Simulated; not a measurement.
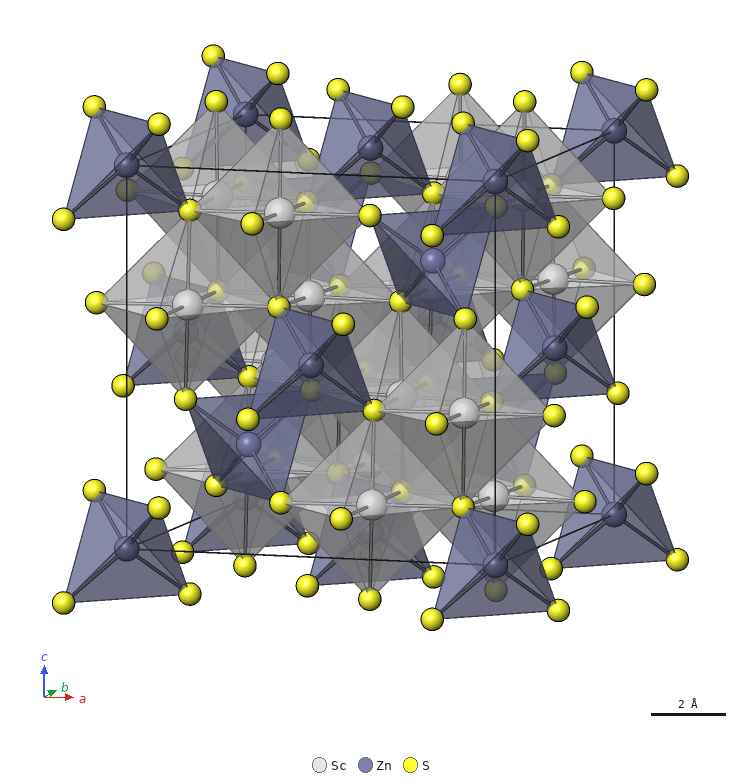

Fig. 1: The structure (polyhedral view of the cell 4 times as large as that of the calculation, set on its symmetry axes, seen slightly off an axis; polyhedra are completed across the faces of the cell).

# Field-gradient calculation of Sc2ZnS4

System: Sc2ZnS4 (14 atoms in the cell).
Method: DFT, PBE, plane-wave PAW, default files, scalar-relativistic, frozen cores not responding, no spin polarisation.

The structure derives from a Materials Project entry. It belongs to a series of runs on one base structure; here: cores kept from responding. Figures and captions count atoms from 1; the log counts them from 0 in places.

Output
```
Engine: dft, x86_64-unknown-linux-gnu
Pseudopotentials: kind: paw
Pseudopotential: Sc, paw, valence charge 11, recommended cutoff 420 eV (normal), Sc.paw
Pseudopotential: Zn, paw, valence charge 12, recommended cutoff 420 eV (normal), Zn.paw
Pseudopotential: S, paw, valence charge 6, recommended cutoff 420 eV (normal), S.paw
Functional definition: PBE
  parameter kappa = 0.804
  parameter beta = 0.06672455060314922
  exchange = pbe_x(kappa = kappa, mu = beta*pi^2/3)
  correlation = pbe_c(beta = beta)
Crystal: 14 atoms, lattice volume = 289.440 Å³
Basis set: ecut = 420 eV, 5673 PW (Γ), exchange–correlation on 100×100×100 points (8 copies of the dense FFT grid, shifted against one another)
Bands: 72, of which v1, the nominal top of the filled ones, is band 58 counted from 1 (57 counted from 0)
Symmetry: 48 space group operations
Space group: Fd-3m (ITA 227), of the structure as read, at distance tolerance 6.6e-5 Å
k-points: 10 of 125
Non-local potential: Sc, projectors of the file, l = 0: 3, l = 1: 2, l = 2: 3, l = 3: 1
Non-local potential: Zn, projectors of the file, l = 0: 2, l = 1: 2, l = 2: 3, l = 3: 1
Non-local potential: S, projectors of the file, l = 0: 2, l = 1: 2, l = 2: 2
PAW form: soft (Blöchl's): semilocal exchange-correlation on the pseudo side does not see the compensation charge
PAW one-centre angular grid: Sc, 590 points (default); XC on 64 Gauss nodes
PAW one-centre angular grid: Zn, 590 points (default); XC on 64 Gauss nodes
PAW one-centre angular grid: S, 110 points (default); XC on 64 Gauss nodes
Initial density: superposition of atomic densities (neutral atoms: chi_scale 0, normalization atom), corrected by the library's trained network
Initial wavefunctions: pseudopotential atomic-orbital guess
Functional: x = pbe(κ = 0.804, μ = 0.2195149727645171), c = pbe(β = 0.06672455060314922)
SCF iter   1: F=—  HF=-22420.298269 eV  |F-HF|=—  |Δ(HF+E_count)|=         —  Δρ=9.71e-4  dr2=3.76e-3  ethr=1.77e-3  ⟨swp⟩=6.1  Hψ=2849  notcnv=0  defer=8
preconditioner: auto → Resta (q_TF=auto, 2.343 Å⁻¹)  ε∞=7.3  [insulator: Δε(μ)=0.533 eV  Ē_g=7.948 eV  σ=0.020 eV  W_gap=1.00  n_scr=58 (ndim 8)  ℏωp=20.0 eV  f_vac=0.018  D(μ)=0.00/eV (n_scr^D=0)  ε∞_Penn≈7.3]
SCF iter   2: F=—  HF=-22420.296351 eV  |F-HF|=—  |Δ(HF+E_count)|=   1.92e-3  Δρ=4.06e-4  dr2=3.78e-4  ethr=3.24e-6  ⟨swp⟩=2.0  Hψ=1171  notcnv=0  defer=82
SCF iter   3: F=—  HF=-22420.296665 eV  |F-HF|=—  |Δ(HF+E_count)|=   3.14e-4  Δρ=2.28e-4  dr2=1.20e-4  ethr=3.26e-7  ⟨swp⟩=2.0  Hψ=930  notcnv=0  defer=82
SCF iter   4: F=—  HF=-22420.296827 eV  |F-HF|=—  |Δ(HF+E_count)|=   1.62e-4  Δρ=1.26e-4  dr2=2.89e-5  ethr=1.03e-7  ⟨swp⟩=2.0  Hψ=1058  notcnv=0  defer=82
SCF iter   5: F=—  HF=-22420.296713 eV  |F-HF|=—  |Δ(HF+E_count)|=   1.14e-4  Δρ=3.10e-5  dr2=3.51e-6  ethr=2.49e-8  ⟨swp⟩=2.0  Hψ=974  notcnv=0  defer=82
SCF iter   6: F=—  HF=-22420.296716 eV  |F-HF|=—  |Δ(HF+E_count)|=   2.81e-6  Δρ=6.61e-6  dr2=1.48e-7  ethr=3.02e-9  ⟨swp⟩=2.0  Hψ=1058  notcnv=0  defer=82
SCF iter   7: F=-22420.296716 eV  HF=-22420.296716 eV  |F-HF|=6.22e-9  |Δ(HF+E_count)|=   1.00e-7  Δρ=1.51e-6  dr2=6.70e-9  ethr=8.62e-11  ⟨swp⟩=10.8  Hψ=2838  notcnv=0
SCF 1 converged in 7 iterations: F = -22420.296716 eV  dr2 = 6.70e-9
  greatest PAW one-centre occupation: 0.998 electrons in one spin orbital (limit 2), on the Sc atom at site 2 (counted from 0), in its partial waves of l = 0
```

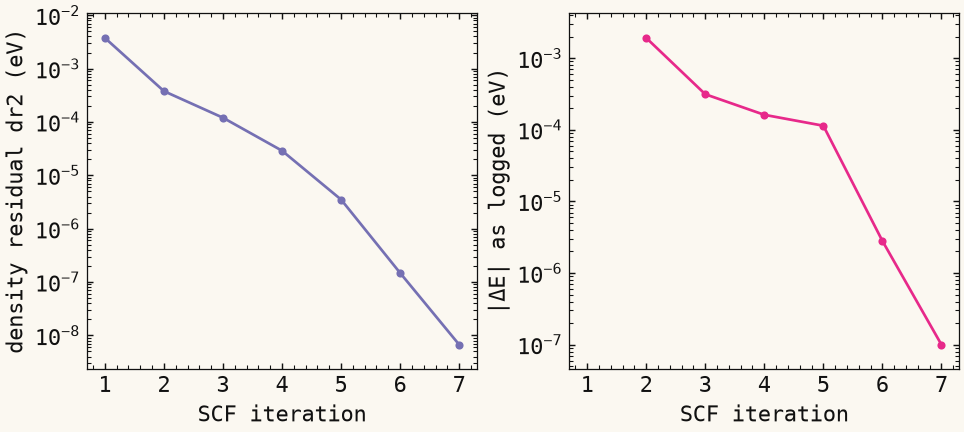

Fig. 2: Convergence of the self-consistent field: density residual dr2 and size of the energy change against the SCF iteration. The residual falls at every step.

```
SCF converged after 7 iterations
Free energy (F): -22420.296716 eV
Harris-Foulkes:  -22420.296716 eV  (|F-HF|=6.22e-9)
Internal energy: -22420.296716 eV  (E = F + TS)
E sigma→0 (E₀):  -22420.296716 eV
Entropy (-TS):   -0.000000 eV (-0.000 meV/atom)
Fermi energy:    6.831588 eV
--- Per-component energies (eV) ---
  E_band       = -717.469979
  E_kinetic    = 2168.915118
  E_local      = -8633.676873  (includes V_loc(G=0)·N_el)
  E_nonlocal   = 1775.729925
  E_hartree    = 3298.130533
  E_xc         = -1476.355800
  E_vxc        = -1330.229633  (∫ρ·V_xc dr)
  E_paw        = -12278.238593  (= ΣΔE_a)
  E_vpaw       = -1294.468443  (= ΣTr[D̂ρ^β])
  E_aug_tail   = -0.000600  (compensation charges beyond the density's cutoff)
  E_ewald      = -7274.800426
  E_smearing   = -0.000000  (= −TS)
  E_closure    = -0.000000  (closes the sum)
  Σ components = -22420.296716   (vs F -22420.296716, Δ=0.00e0)
--- Forces (eV/Å), atoms counted from 1 ---
  atom   1  Sc     0.00000000    -0.00000000    -0.00000000
  atom   2  Sc     0.00000000    -0.00000000    -0.00000000
  atom   3  Sc     0.00000000    -0.00000000     0.00000000
  atom   4  Sc     0.00000000    -0.00000000    -0.00000000
  atom   5  Zn     0.00000000     0.00000000    -0.00000000
  atom   6  Zn     0.00000000     0.00000000     0.00000000
  atom   7  S      0.07172984    -0.07172984    -0.07172984
  atom   8  S     -0.07172984     0.07172984    -0.07172984
  atom   9  S     -0.07172984    -0.07172984     0.07172984
  atom  10  S      0.07172984     0.07172984     0.07172984
  atom  11  S     -0.07172984     0.07172984     0.07172984
  atom  12  S      0.07172984    -0.07172984     0.07172984
  atom  13  S      0.07172984     0.07172984    -0.07172984
  atom  14  S     -0.07172984    -0.07172984    -0.07172984
  max |Σ_I F_I| component: 8.33e-17 eV/Å
--- Stress (GPa, compression-positive) ---
        0.722513      -0.000000      -0.000000
       -0.000000       0.722513       0.000000
        0.000000       0.000000       0.722513
  P = ⅓ Tr σ = 0.7225 GPa (7.225 kbar)
--- PAW observables at the nuclei: V_zz in 10²¹ V/m², potentials from the cell's mean, atoms counted from 1 ---
  atom   1  Sc V_zz =    +0.721131   η = 0.0000   by run symmetry: allowed   C_q = -3.8361 MHz
            electrostatic potential = -2366.568313 V   contact ρ = 48557.276976 e/Å³
  atom   2  Sc V_zz =    +0.721131   η = 0.0000   by run symmetry: allowed   C_q = -3.8361 MHz
            electrostatic potential = -2366.568313 V   contact ρ = 48557.276976 e/Å³
  atom   3  Sc V_zz =    +0.721131   η = 0.0000   by run symmetry: allowed   C_q = -3.8361 MHz
            electrostatic potential = -2366.568313 V   contact ρ = 48557.276976 e/Å³
  atom   4  Sc V_zz =    +0.721131   η = 0.0000   by run symmetry: allowed   C_q = -3.8361 MHz
            electrostatic potential = -2366.568313 V   contact ρ = 48557.276976 e/Å³
  atom   5  Zn V_zz =    -0.000000   η = 0.0000   by run symmetry: forbidden   C_q = -0.0000 MHz
            electrostatic potential = -3941.387335 V   contact ρ = 166601.925319 e/Å³
  atom   6  Zn V_zz =    -0.000000   η = 0.0000   by run symmetry: forbidden   C_q = -0.0000 MHz
            electrostatic potential = -3941.387335 V   contact ρ = 166601.925319 e/Å³
  atom   7  S  V_zz =    +5.777879   η = 0.0000   by run symmetry: allowed   C_q = -9.6958 MHz
            electrostatic potential = -1633.599031 V   contact ρ = 19765.002797 e/Å³
  atom   8  S  V_zz =    +5.777879   η = 0.0000   by run symmetry: allowed   C_q = -9.6958 MHz
            electrostatic potential = -1633.599031 V   contact ρ = 19765.002797 e/Å³
  atom   9  S  V_zz =    +5.777879   η = 0.0000   by run symmetry: allowed   C_q = -9.6958 MHz
            electrostatic potential = -1633.599031 V   contact ρ = 19765.002797 e/Å³
  atom  10  S  V_zz =    +5.777879   η = 0.0000   by run symmetry: allowed   C_q = -9.6958 MHz
            electrostatic potential = -1633.599031 V   contact ρ = 19765.002797 e/Å³
  atom  11  S  V_zz =    +5.777879   η = 0.0000   by run symmetry: allowed   C_q = -9.6958 MHz
            electrostatic potential = -1633.599031 V   contact ρ = 19765.002797 e/Å³
  atom  12  S  V_zz =    +5.777879   η = 0.0000   by run symmetry: allowed   C_q = -9.6958 MHz
            electrostatic potential = -1633.599031 V   contact ρ = 19765.002797 e/Å³
  atom  13  S  V_zz =    +5.777879   η = 0.0000   by run symmetry: allowed   C_q = -9.6958 MHz
            electrostatic potential = -1633.599031 V   contact ρ = 19765.002797 e/Å³
  atom  14  S  V_zz =    +5.777879   η = 0.0000   by run symmetry: allowed   C_q = -9.6958 MHz
            electrostatic potential = -1633.599031 V   contact ρ = 19765.002797 e/Å³
--- Band table (eV; the first three rows and the last of 10) ---
  k-point 0: bands = ["-42.5204", "-42.5118", "-42.5118", "-42.5118", "-21.2699", "-21.1817", "-21.1817", "-21.1817", "-21.1198", "-21.1198", "-21.1077", "-21.1077", "-21.1077", "-21.0844", "-21.0844", "-21.0844", "-6.1419", "-5.0909", "-4.9616", "-4.9616", "-4.9616", "-4.9242", "-4.9242", "-4.9242", "0.3148", "0.3148", "0.3148", "0.3736", "0.3736", "0.3736", "0.3776", "0.3776", "0.4349", "0.4349", "0.9316", "1.5949", "2.3505", "2.3505", "2.3505", "3.5257", "3.5257", "4.6592", "4.6592", "4.6592", "4.7057", "4.7057", "4.8783", "4.8783", "4.8783", "4.9591", "4.9591", "4.9591", "5.4375", "5.4375", "5.4375", "6.5486", "6.5486", "6.5486", "7.0923", "8.0612", "8.0612", "8.9375", "8.9375", "8.9375", "9.5427", "10.0070", "10.0070", "10.0070", "10.0967", "10.0967", "10.0967", "10.9541"]
  k-point 1: bands = ["-42.5198", "-42.5124", "-42.5118", "-42.5118", "-21.2625", "-21.1832", "-21.1790", "-21.1790", "-21.1188", "-21.1188", "-21.1139", "-21.1080", "-21.1080", "-21.0879", "-21.0879", "-21.0844", "-6.0512", "-5.1441", "-5.0575", "-4.9776", "-4.9776", "-4.9166", "-4.9103", "-4.9103", "0.2946", "0.3058", "0.3170", "0.3170", "0.3631", "0.3631", "0.3823", "0.3823", "0.4325", "0.4325", "1.1826", "1.6888", "2.5127", "2.5127", "2.6429", "3.5275", "3.5275", "4.1916", "4.4407", "4.4407", "4.6767", "4.6876", "4.6876", "4.8542", "4.8966", "4.8966", "4.9599", "4.9599", "5.3672", "5.3672", "5.5752", "5.9036", "6.4259", "6.4259", "7.5204", "8.2927", "8.2927", "9.0304", "9.0304", "9.0415", "9.3833", "9.8677", "9.8677", "10.0028", "10.0712", "10.0712", "10.4537", "10.9253"]
  k-point 2: bands = ["-42.5185", "-42.5136", "-42.5118", "-42.5118", "-21.2481", "-21.1872", "-21.1744", "-21.1744", "-21.1246", "-21.1158", "-21.1158", "-21.1093", "-21.1093", "-21.0943", "-21.0943", "-21.0844", "-5.8062", "-5.4271", "-5.1118", "-4.9947", "-4.9947", "-4.9034", "-4.8967", "-4.8967", "0.2240", "0.2895", "0.3247", "0.3247", "0.3427", "0.3427", "0.3922", "0.3922", "0.4268", "0.4268", "1.6365", "1.8563", "2.9360", "2.9360", "3.3201", "3.4088", "3.4088", "3.5698", "4.1175", "4.1175", "4.3293", "4.6235", "4.6235", "4.6462", "4.6462", "4.7402", "4.7620", "5.0608", "5.0608", "5.5106", "5.5106", "5.7441", "6.1802", "6.1802", "8.2172", "8.6372", "8.6372", "8.8800", "9.2031", "9.2351", "9.2351", "9.5544", "9.5544", "9.9943", "10.0548", "10.0548", "10.7505", "10.9122"]
  k-point 9: bands = ["-42.5172", "-42.5150", "-42.5118", "-42.5118", "-21.2311", "-21.2058", "-21.1680", "-21.1664", "-21.1256", "-21.1220", "-21.1148", "-21.1095", "-21.1047", "-21.0996", "-21.0942", "-21.0906", "-5.6167", "-5.3299", "-5.2872", "-5.2516", "-4.9597", "-4.9104", "-4.8694", "-4.8621", "0.2172", "0.2431", "0.3217", "0.3322", "0.3346", "0.3451", "0.4023", "0.4046", "0.4180", "0.4199", "1.9950", "2.0400", "3.0073", "3.0325", "3.4114", "3.5105", "3.6529", "3.7678", "3.8860", "3.9727", "4.1757", "4.3089", "4.5859", "4.6034", "4.6551", "4.7439", "4.8590", "4.9301", "5.1285", "5.1350", "5.4642", "5.4784", "5.6212", "5.8270", "8.5076", "8.8263", "8.8988", "9.0325", "9.1826", "9.4722", "9.5554", "9.7200", "9.8514", "9.8745", "9.9632", "10.0018", "10.4309", "10.4515"]
--- Löwdin populations: 14 sites ---
  site symbol       q [e]
     0     Sc     10.1491
     1     Sc     10.1491
     2     Sc     10.1491
     3     Sc     10.1491
     4     Zn     10.6986
     5     Zn     10.6986
     6      S      6.6682
     7      S      6.6682
     8      S      6.6682
     9      S      6.6682
    10      S      6.6682
    11      S      6.6682
    12      S      6.6682
    13      S      6.6682
  spilling = 0.005700 (of n_electrons = 116.000000)
```

File populations.tsv
```
# site	symbol	l	j	q
# orbitals = lowdin
# n_electrons = 116.000000
# spilling = 0.005700
0	Sc	0_3S	-	1.978532
0	Sc	0_4S	-	0.497223
0	Sc	1_3P	-	5.996455
0	Sc	2_3D	-	1.676903
1	Sc	0_3S	-	1.978532
1	Sc	0_4S	-	0.497223
1	Sc	1_3P	-	5.996455
1	Sc	2_3D	-	1.676903
2	Sc	0_3S	-	1.978532
2	Sc	0_4S	-	0.497223
2	Sc	1_3P	-	5.996455
2	Sc	2_3D	-	1.676903
3	Sc	0_3S	-	1.978532
3	Sc	0_4S	-	0.497223
3	Sc	1_3P	-	5.996455
3	Sc	2_3D	-	1.676903
4	Zn	0_4S	-	0.728755
4	Zn	2_3D	-	9.969826
5	Zn	0_4S	-	0.728755
5	Zn	2_3D	-	9.969826
6	S	0_3S	-	1.756186
6	S	1_3P	-	4.911965
7	S	0_3S	-	1.756186
7	S	1_3P	-	4.911965
8	S	0_3S	-	1.756186
8	S	1_3P	-	4.911965
9	S	0_3S	-	1.756186
9	S	1_3P	-	4.911965
10	S	0_3S	-	1.756186
10	S	1_3P	-	4.911965
11	S	0_3S	-	1.756186
11	S	1_3P	-	4.911965
12	S	0_3S	-	1.756186
12	S	1_3P	-	4.911965
13	S	0_3S	-	1.756186
13	S	1_3P	-	4.911965
```

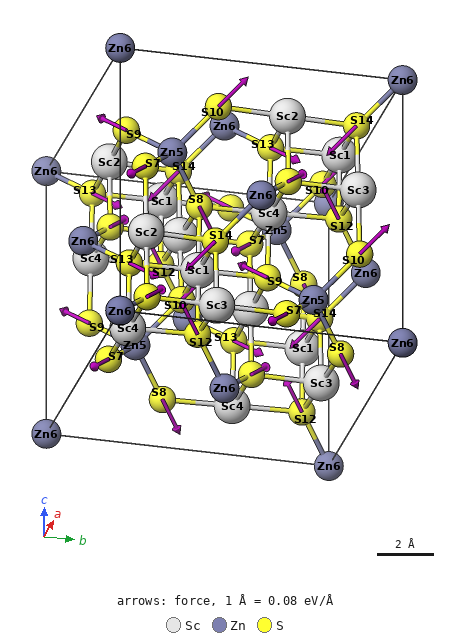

Fig. 3: Forces on the atoms as pink arrows (ball-and-stick view of the cell 4 times as large as that of the calculation, set on its symmetry axes, seen at an oblique angle; atoms are numbered from 1 in the order of the input). The largest act on all 8 S atoms (0.12 eV/Å). The geometry is not a stationary point of this energy.

This output came from the following input.

The input
```yaml
crystal:
  lattice:
    - [0.0, 5.2502011334, 5.2502011334]
    - [5.2502011334, 0.0, 5.2502011334]
    - [5.2502011334, 5.2502011334, 0.0]
  atoms:
    - { symbol: Sc, position: [0.125, 0.625, 0.625] }
    - { symbol: Sc, position: [0.625, 0.125, 0.625] }
    - { symbol: Sc, position: [0.625, 0.625, 0.125] }
    - { symbol: Sc, position: [0.625, 0.625, 0.625] }
    - { symbol: Zn, position: [0.25, 0.25, 0.25] }
    - { symbol: Zn, position: [0.0, 0.0, 0.0] }
    - { symbol: S, position: [0.86183253, 0.3793891567, 0.3793891567] }
    - { symbol: S, position: [0.3793891567, 0.86183253, 0.3793891567] }
    - { symbol: S, position: [0.3793891567, 0.3793891567, 0.86183253] }
    - { symbol: S, position: [0.3793891567, 0.3793891567, 0.3793891567] }
    - { symbol: S, position: [0.38816747, 0.8706108433, 0.8706108433] }
    - { symbol: S, position: [0.8706108433, 0.38816747, 0.8706108433] }
    - { symbol: S, position: [0.8706108433, 0.8706108433, 0.38816747] }
    - { symbol: S, position: [0.8706108433, 0.8706108433, 0.8706108433] }
kpoints:
  mp_grid: { grid: [5, 5, 5] }
scf:
  occupations: { method: fermi_dirac, width: 0.02 }
hamiltonian:
  xc: pbe
  pseudopotentials: { kind: paw, frozen_core: stored }
output:
  forces: true
  stress: true
  populations: true
  efg:
    quadrupole_moments_barn: { Sc: -0.22, Zn: 0.122, S: -0.0694 }
    contact_densities: true
```

Launch command:
```bash
dft run input.yaml --threads 1 --pin off --max-ram 2560MiB --backend cpu --events-out ev --progress --plain --runs-dir out
```

Summary

- outcome: converged
- space group (tolerance 0.01 Å): Fd-3m (227)
- electrons treated: 116
- free energy: −22420.2967 eV
- Fermi energy: 6.832 eV
- pressure: 0.72 GPa
- field gradient V_zz (10²¹ V/m²): Sc 0.72, Sc 0.72, Sc 0.72, Sc 0.72, Zn 0.0000, Zn 0.0000, S 5.78, S 5.78 (the first 8 of 14 sites)
- largest force (length of the vector), held atoms and coordinates included: 0.124 eV/Å
- hardware: 1 thread of Intel Xeon (Granite Rapids), 192 GiB of memory available, shared host
- wall time: 9.7 s
- peak memory: 0.64 GiB
